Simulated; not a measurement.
## Electronic structure of CdGa15As16 (cell charge −1, with a compensating background) (cell with a defect) in real space

Input file:

```
crystal:
  lattice:
    - [5.6578590329, 5.6578590329, -5.6578590329]
    - [-5.6578590329, -5.6578590329, -5.6578590329]
    - [-5.6578590329, 5.6578590329, 5.6578590329]
  atoms:
    - { symbol: Cd, position: [0.25, 0.5, 0.25] }
    - { symbol: Ga, position: [0.5006448086, 0.2471124797, 0.25] }
    - { symbol: Ga, position: [0.75, 0.0, 0.25] }
    - { symbol: Ga, position: [0.75, 0.5, 0.75] }
    - { symbol: Ga, position: [-0.0028875203, 0.5, 0.5006448086] }
    - { symbol: Ga, position: [0.25, 0.2471124797, 0.5006448086] }
    - { symbol: Ga, position: [0.5028875203, 0.0035323289, 0.5028875203] }
    - { symbol: Ga, position: [0.7535323289, 0.7528875203, 0.5028875203] }
    - { symbol: Ga, position: [0.9971124797, 0.7506448086, 0.25] }
    - { symbol: Ga, position: [0.5006448086, 0.5, -0.0028875203] }
    - { symbol: Ga, position: [0.7464676711, 0.2493551914, -0.0006448086] }
    - { symbol: Ga, position: [-0.0006448086, 0.2493551914, 0.7464676711] }
    - { symbol: Ga, position: [0.25, 1.0, 0.75] }
    - { symbol: Ga, position: [0.5028875203, 0.7528875203, 0.7535323289] }
    - { symbol: Ga, position: [-0.0006448086, -0.0035323289, -0.0006448086] }
    - { symbol: Ga, position: [0.25, 0.7506448086, -0.0028875203] }
    - { symbol: As, position: [0.25, 0.5, -0.012512113] }
    - { symbol: As, position: [0.4971302348, 0.2493578408, -0.0006421592] }
    - { symbol: As, position: [0.752227606, 0.002227606, 0.0028697652] }
    - { symbol: As, position: [0.747772394, 0.5, 0.5006421592] }
    - { symbol: As, position: [-0.012512113, 0.5, 0.25] }
    - { symbol: As, position: [0.25, 0.237487887, 0.25] }
    - { symbol: As, position: [0.5006421592, -0.002227606, 0.25] }
    - { symbol: As, position: [0.747772394, 0.7506421592, 0.25] }
    - { symbol: As, position: [-0.0006421592, 0.7471302348, -0.0006421592] }
    - { symbol: As, position: [0.5006421592, 0.5, 0.747772394] }
    - { symbol: As, position: [0.752227606, 0.2528697652, 0.752227606] }
    - { symbol: As, position: [-0.0006421592, 0.2493578408, 0.4971302348] }
    - { symbol: As, position: [0.25, -0.002227606, 0.5006421592] }
    - { symbol: As, position: [0.512512113, 0.762512113, 0.512512113] }
    - { symbol: As, position: [0.0028697652, 0.002227606, 0.752227606] }
    - { symbol: As, position: [0.25, 0.7506421592, 0.747772394] }
  host:
    lattice:
      - [0.0, 2.8289295164, 2.8289295164]
      - [2.8289295164, 0.0, 2.8289295164]
      - [2.8289295164, 2.8289295164, 0.0]
    atoms:
      - { symbol: Ga, position: [0.0, 0.0, 0.0] }
      - { symbol: As, position: [0.25, 0.25, 0.25] }
total_charge: -1
basis:
  ecutwfc: 420
  xc_grid: 2
kpoints:
  mp_grid: { grid: [2, 2, 2], shift: [0.5, 0.5, 0.5] }
hamiltonian:
  xc: pbesol
scf:
  occupations: { method: gaussian, width: 0.02 }
output:
  forces: true
  stress: false
  eigenvalues: true
  charged_corrections:
    defect_position: [0.25, 0.5, 0.25]
    epsilon: [[16.1865, 0.0, 0.0], [0.0, 16.1865, 0.0], [0.0, 0.0, 16.1865]]
  write_density: true
  write_potential: true
  elf: true
  volumetric_format: npy
relax:
  adjacent_minimum: "off"
  f_tol: 0.03
  max_steps: 40
```

Command:

```sh
dft run input.yaml --threads 8 --pin off --max-ram 16384MiB --backend cpu --events-out ev --progress --plain --runs-dir out
```

Method: DFT PBEsol, scalar-relativistic, plane waves, PAW.

In a PAW calculation such maps are meaningful between the atoms, not at the nuclei.

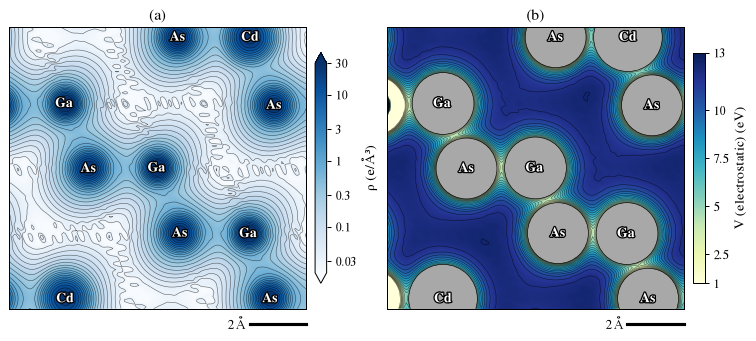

Figure 1. (a) valence electron density; (b) electrostatic potential energy of an electron on the (001) plane of the calculation cell. Grey discs cover the atomic cores in the potential map.

Interpret the plot.

- Atoms in the plane: Cd, Ga and As.
- Ga–As (2.44 Å): the density is about 0.49 e/Å³ at the midpoint.
- Cd–As (2.55 Å): ρ at the midpoint is about 0.44 e/Å³.
- The density dies away to nearly zero in the voids.
- Outside the cores the potential energy rises away from the atoms and is highest about 2.3 Å from the nearest atoms; its zero is arbitrary.

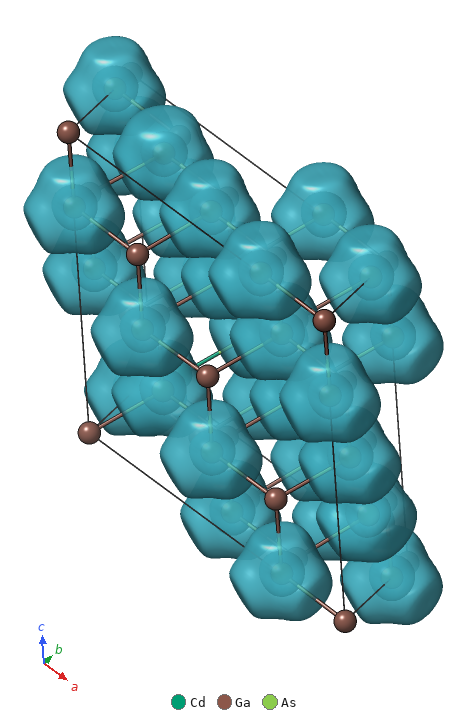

Figure 2. Isosurface of the ELF at 0.55 (cyan), seen slightly off an axis. Core shells and regions of very low density are left out. Sticks mark near contacts.

What do the ELF domains correspond to?

At this value the surface marks out 16 regions on As in which the atom's valence shell and bonds are merged, counted in one cell of 32 atoms. Any copies at cell faces, edges or corners count once.


Ga–As (2.42 Å): the ELF peaks at about 0.80 between the atoms, as expected for localised, covalent bonding. Cd–As (2.55 Å): the ELF is about 0.40 at the midpoint.

Does the calculation make it a metal, or give it a gap?

It is gapped, with a Kohn–Sham gap of 1.7 eV on the k-point mesh, an upper bound to the gap of this method.

Time and hardware: the PBEsol relaxation behind this (32 atoms in its input) needed 62 s of wall time on 8 threads of Arm Neoverse N1, with a peak memory of 2.4 GiB. The machine was shared, so the time is rough. The program was a development build.
